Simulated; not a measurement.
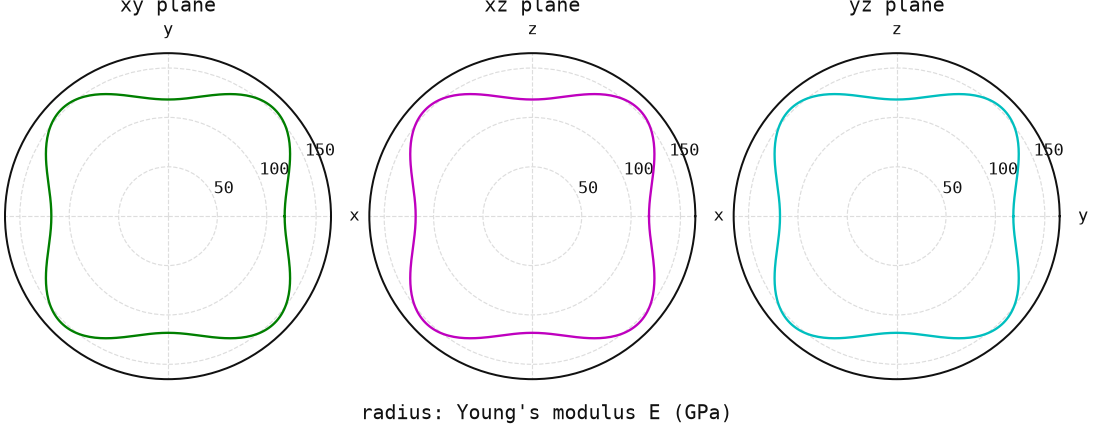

How it was computed, with an electronic-structure code: elastic stress-strain coefficients at zero temperature from small strains of the given cell, Voigt order xx yy zz yz xz xy, Cartesian axes of the cell vectors; plane waves with PAW datasets, Γ-centred k mesh. Level: PBE, no spin polarisation.

- wave cutoff: 420 eV
- k mesh: 8×8×8
- occupations: fixed
- ions: relaxed
- strain amplitude: 0.002

The given structure:
```
CELL_PARAMETERS angstrom
5.50091 0.00000 0.00000
0.00000 5.50091 0.00000
0.00000 0.00000 5.50091
ATOMIC_POSITIONS crystal
Si 0.25294 0.25294 0.25294
Si 0.00000 0.50000 0.50000
Si 0.50000 0.50000 0.00000
Si 0.50000 0.00000 0.50000
Si 0.74706 0.25294 0.74706
Si 0.74706 0.74706 0.25294
Si 0.25294 0.74706 0.74706
Ge 0.00000 0.00000 0.00000
```

**Figure.** Young's modulus as a function of direction in the xy, xz and yz planes for Si₇Ge, space group P-43m (No. 215).

Over all directions E runs from 118 to 169 GPa, a ratio of 1.43. E is 118 GPa along x, y and z alike, and 169 GPa along the body diagonal x + y + z. The Hill averages are K = 85 GPa and G = 61 GPa, Poisson's ratio 0.21; K/G = 1.40.

Caveats: a crossing between the sampled k points may be missed.

Run time: the PBE elastic-constant run behind this (8 atoms in its input) took 97 s of wall time on 4 threads of AMD EPYC 9R45 (Zen 5), with a peak memory of 1.2 GiB. Command: `dft run input.yaml --threads 4 --pin off --max-ram 12288MiB --backend cpu --events-out ev --progress --plain --runs-dir out`. The host was shared, and the program was a development build.
